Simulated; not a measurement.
**What a change does: band-structure calculation on HfS$_{2}$**

System: HfS$_{2}$ (P-3m1, 3 atoms in the cell).
Method of run 1: DFT PBE, spin-orbit coupling, plane waves, PAW.

The structure comes from a database or a generator, so it may or may not be a known phase. Text and figures count atoms from 1; the logs count them from 0 in places.

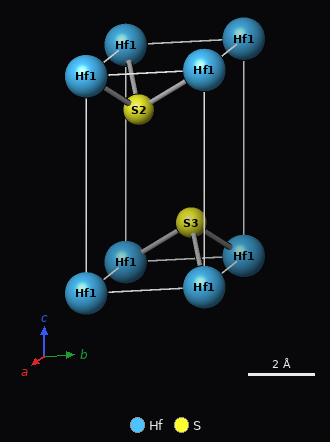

**Figure 1.** The structure (ball-and-stick view of the cell of the calculation, seen slightly off an axis; atoms are numbered from 1 in the order of the input). An atom can appear more than once, as a periodic image. Near neighbours in the periodic cell (some may lie outside the picture): Hf has 6 S at 2.56 Å; S has 3 Hf at 2.56 Å.

### The input, run 1
```yaml
crystal:
  lattice:
    - [3.6514093665, -2.9e-09, 0.0]
    - [-1.8257046807, 3.1622132724, 0.0]
    - [0.0, 0.0, 6.8573447143]
  atoms:
    - { symbol: Hf, position: [0.0, 0.0, 0.0] }
    - { symbol: S, position: [0.6666666667, 0.3333333333, 0.7890123665] }
    - { symbol: S, position: [0.3333333333, 0.6666666667, 0.2109876335] }
basis:
  ecutwfc: 420
kpoints:
  mp_grid: { grid: [12, 12, 6] }
  band_path: { path: [VBM, CBM], npoints: 2 }
hamiltonian:
  xc: pbe
scf:
  occupations: { method: gaussian, width: 0.02 }
output:
  forces: false
  stress: false
  eigenvalues: true
magnetization:
  noncollinear: true
  spin_orbit: true
checkpoint:
  read: start.run
  write: ck
  compress: false
  write_wavefunctions: false
  write_every: 100000
```

Command:
```bash
dft run input.yaml --threads 1 --pin off --max-ram 2560MiB --backend cpu --events-out ev --progress --plain --runs-dir out
```

Hardware: 1 thread of Intel Xeon @ 2.50GHz (Skylake/Cascade Lake), 189 GiB of memory available, shared host.

### Output, shortened to warnings, some set-up lines, iterations and results (run 1)
```
Warning: checkpoint.read: basis.xc_grid differs: saved 2, current 1 (points along each axis for each point of the dense box; where the key is left out runs that use forces, runs that use the stress, dielectric runs by a finite field, finite-displacement phonons, runs of phonons.displacement_patterns under a GGA or a meta-GGA, phonons by method: dfpt, dielectric runs by the response, runs on …
Basis set: ecut = 420 eV, 1511 PW (Γ)
Symmetry: 12 space group operations + 12 with time reversal
k-points: 100 of 864
Initial density: read from a saved state, or passed on in memory by an earlier SCF of this step, an earlier step, the calling program or the single point that the run made first
[...]
SCF iter   1: F=—  HF=-17548.849555 eV  |F-HF|=—  |Δ(HF+E_count)|=         —  Δρ=3.06e-6  dr2=9.33e-9  dr2_m=0.00e0 (ungated)  ethr=1.63e-7  |M|=0.00e0 ∫|m|=0.00e0 μB  …
SCF iter   2: F=-17548.849555 eV  HF=-17548.849554 eV  |F-HF|=1.54e-8  |Δ(HF+E_count)|=   7.43e-8  Δρ=2.57e-6  dr2=5.58e-9  dr2_m=0.00e0 (ungated)  ethr=2.45e-11  |M|=0.00e0 …
SCF 1 converged in 2 iterations: F = -17548.849555 eV  dr2 = 5.58e-9
NSCF: frozen V_eff on 34 k-points
NSCF: frozen V_eff on 34 k-points
NSCF: frozen V_eff on 34 k-points
NSCF: frozen V_eff on 34 k-points
NSCF: frozen V_eff on 15 k-points
NSCF: frozen V_eff on 12 k-points
NSCF: frozen V_eff on 11 k-points
NSCF: frozen V_eff on 11 k-points
NSCF: frozen V_eff on 11 k-points
NSCF: frozen V_eff on 11 k-points
NSCF: frozen V_eff on 3 k-points
SCF converged after 2 iterations
Magnetization: |M| = 0.0000 μB,  M = (+0.0000, +0.0000, +0.0000) μB
Absolute magnetization: 0.0000 μB (∫|m|)
  site 0: m = (+0.0000, +0.0000, +0.0000) μB, |m| = 0.0000 μB  (R = 1.05 Å)
  site 1: m = (+0.0000, +0.0000, +0.0000) μB, |m| = 0.0000 μB  (R = 1.05 Å)
  site 2: m = (+0.0000, +0.0000, +0.0000) μB, |m| = 0.0000 μB  (R = 1.05 Å)
Free energy (F): -17548.849555 eV
Harris-Foulkes:  -17548.849554 eV  (|F-HF|=1.54e-8)
Internal energy: -17548.849555 eV  (E = F + TS)
E sigma→0 (E₀):  -17548.849555 eV
Fermi energy:    7.226026 eV
--- Per-component energies (eV) ---
  E_band       = -298.829584
  E_kinetic    = 633.214828
  E_local      = -9592.757897  (includes V_loc(G=0)·N_el)
  E_nonlocal   = -1188.430575
  E_hartree    = 4436.501891
  E_xc         = -493.217127
  E_vxc        = -439.952524  (∫ρ·V_xc dr)
  E_paw        = -8145.619569  (= ΣΔE_a)
  E_vpaw       = 1416.095808  (= ΣTr[D̂ρ^β])
  E_aug_tail   = 0.000002  (compensation charges beyond the density's cutoff)
  E_ewald      = -3198.541106
  E_smearing   = -0.000000  (= −TS)
  E_closure    = 0.000000  (closes the sum)
  Σ components = -17548.849555   (vs F -17548.849555, Δ=0.00e0)
```

For run 2 the input was changed thus:
```diff
-magnetization:
-  noncollinear: true
-  spin_orbit: true
```

Predict how the results change.

Spin–orbit coupling is switched off. The total energies belong to different models, so their difference says nothing on which is more stable or more accurate. The gap on the mesh goes from 1.19 to 1.25 eV. On the same kind of shared host run 2 took about 0.21 times as long.

### Output, shortened to warnings, some set-up lines, iterations and results (run 2)
```
Warning: checkpoint.read: basis.xc_grid differs: saved 2, current 1 (points along each axis for each point of the dense box; where the key is left out runs that use forces, runs that use the stress, dielectric runs by a finite field, finite-displacement phonons, runs of phonons.displacement_patterns under a GGA or a meta-GGA, phonons by method: dfpt, dielectric runs by the response, runs on …
Basis set: ecut = 420 eV, 1511 PW (Γ)
Symmetry: 12 space group operations
k-points: 100 of 864
Initial density: read from a saved state, or passed on in memory by an earlier SCF of this step, an earlier step, the calling program or the single point that the run made first
[...]
SCF iter   1: F=—  HF=-17530.213122 eV  |F-HF|=—  |Δ(HF+E_count)|=         —  Δρ=6.41e-6  dr2=4.91e-8  ethr=2.96e-7  ⟨swp⟩=3.9  Hψ=16658  notcnv=0
SCF iter   2: F=—  HF=-17530.213124 eV  |F-HF|=—  |Δ(HF+E_count)|=   1.31e-6  Δρ=4.21e-6  dr2=1.81e-8  ethr=1.29e-10  ⟨swp⟩=5.8  Hψ=8550  notcnv=0
SCF iter   3: F=-17530.213124 eV  HF=-17530.213124 eV  |F-HF|=3.58e-9  |Δ(HF+E_count)|=   2.15e-8  Δρ=1.20e-6  dr2=2.21e-9  ethr=4.75e-11  ⟨swp⟩=1.0  Hψ=5644  notcnv=0
SCF 1 converged in 3 iterations: F = -17530.213124 eV  dr2 = 2.21e-9
NSCF: frozen V_eff on 34 k-points
NSCF: frozen V_eff on 34 k-points
NSCF: frozen V_eff on 34 k-points
NSCF: frozen V_eff on 34 k-points
NSCF: frozen V_eff on 15 k-points
NSCF: frozen V_eff on 12 k-points
NSCF: frozen V_eff on 11 k-points
NSCF: frozen V_eff on 11 k-points
NSCF: frozen V_eff on 11 k-points
NSCF: frozen V_eff on 7 k-points
NSCF: frozen V_eff on 3 k-points
SCF converged after 3 iterations
Free energy (F): -17530.213124 eV
Harris-Foulkes:  -17530.213124 eV  (|F-HF|=3.58e-9)
Internal energy: -17530.213124 eV  (E = F + TS)
E sigma→0 (E₀):  -17530.213124 eV
Fermi energy:    7.190954 eV
--- Per-component energies (eV) ---
  E_band       = -298.856509
  E_kinetic    = 633.020982
  E_local      = -9593.413031  (includes V_loc(G=0)·N_el)
  E_nonlocal   = -1187.007336
  E_hartree    = 4436.497745
  E_xc         = -493.574744
  E_vxc        = -440.056626  (∫ρ·V_xc dr)
  E_paw        = -8127.195636  (= ΣΔE_a)
  E_vpaw       = 1415.604075  (= ΣTr[D̂ρ^β])
  E_aug_tail   = 0.000002  (compensation charges beyond the density's cutoff)
  E_ewald      = -3198.541106
  E_smearing   = -0.000000  (= −TS)
  E_closure    = 0.000000  (closes the sum)
  Σ components = -17530.213124   (vs F -17530.213124, Δ=0.00e0)
```

### The two runs side by side

| quantity | run 1 | run 2 |
| --- | --- | --- |
| outcome | converged | converged |
| free energy per atom (eV) | −5849.6165 | −5843.4044 |
| gap on the mesh (eV) | 1.19 | 1.25 |
| net moment of the cell (μB) | 0.00 | – |
| absolute moment of the cell (μB) | 0.00 | – |
| irreducible k-points | 100 | 100 |
| plane waves at Γ | 1511 | 1511 |
| wall time (shared host) | 3 min | 38 s |

For run 2: Spin–orbit coupling is left out, which matters for Hf.
